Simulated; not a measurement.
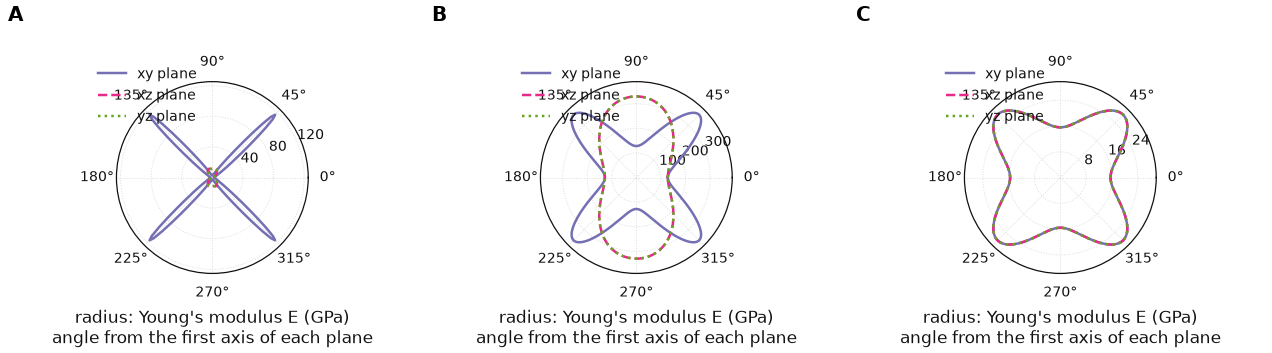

Each panel shows the Young's modulus as a function of direction in the xy, xz and yz planes for one of these solids: CuCl, F-43m (No. 216), 19.2 Å³/atom; PbO, P4/nmm (No. 129), 21.2 Å³/atom; SnO₂, P4_2/mnm (No. 136), 12.1 Å³/atom.

Computed with an electronic-structure code: plane-wave density functional theory, PAW datasets, Gaussian smearing 0.05 eV: elastic constants from the stress of strained cells with relaxed atoms, Voigt order in the Cartesian frame of the cell vectors, engineering shear strains. Level: r2SCAN, no spin polarisation.

> Match the panels to the solids.

A is PbO (E along x, y, z: 2.57, 2.57, 11.1 GPa); B is SnO₂ (E along x, y, z: 128, 128, 330 GPa); C is CuCl (E along x, y, z: 15.6, 15.6, 15.6 GPa).

Time and hardware: 3 timed runs behind this (r2SCAN elastic-constant) took 33 s to 2.3 min of wall time each, on 4 threads of various Arm Neoverse and Intel Xeon processors. Shared hosts; development build.
